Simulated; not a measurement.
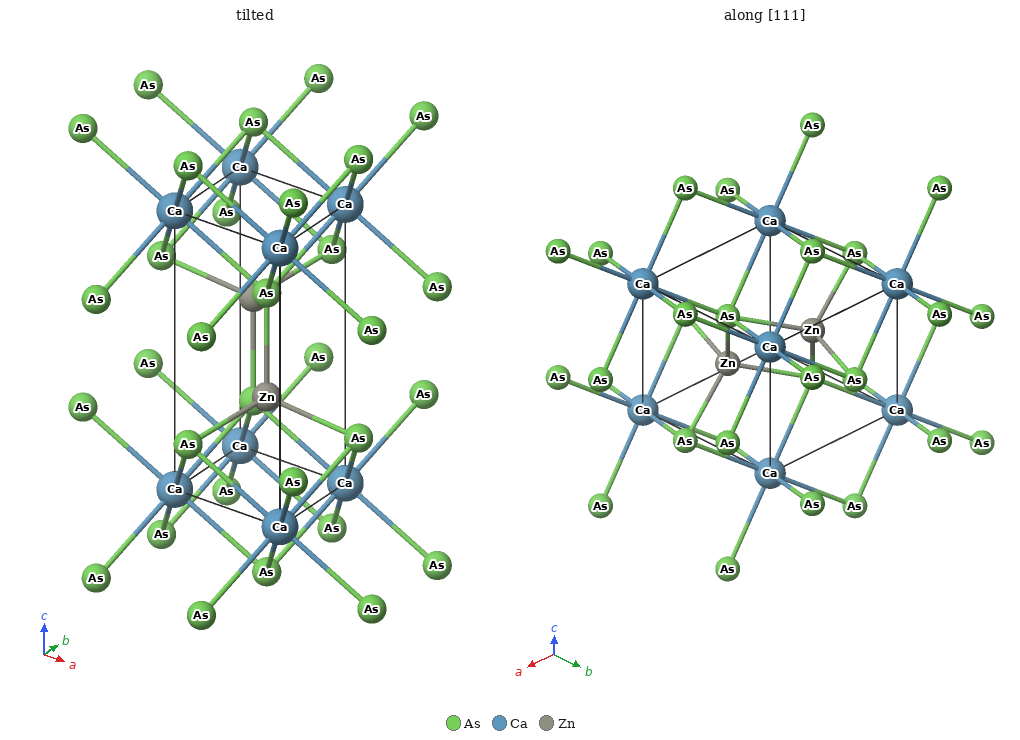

We look at a ball-and-stick model of the crystal slightly off an axis and along [111]. The outline marks the conventional unit cell. A few atoms beyond the faces are included. Cell: a = 4.133 Å, b = 4.133 Å, c = 6.961 Å, α = 90.00°, β = 90.00°, γ = 120.00°.

What structure is drawn here?

The formula is CaZn2As2. The space group is P-3m1 (No. 164); the lattice is primitive hexagonal. Type of structure: CaAl₂Si₂ type. Content of the cell: 1 Ca, 2 Zn, 2 As (Z = 1). Each As atom has four Zn and three Ca (about 2.5 to 2.6 Å to Zn, 3.0 Å to Ca) around it. The Ca atoms are each bonded to six As in an octahedral arrangement at about 3.0 Å. The coordination shell of Zn holds four As in a tetrahedral arrangement at about 2.5 to 2.6 Å. With all bonds counted the structure is a three-dimensional framework. Leaving out the bonds to Ca, what remains is ZnAs layers parallel to (001).

Note that this is a structure as deposited in the Crystallography Open Database, scaled to 97.9 % of the listed volume, and that it hasn't been relaxed. The program was used for an electronic-structure calculation on it.

The run behind this (5 atoms in its input) needed 57 s (wall time) on one thread (processor not recorded). The program was a development build.
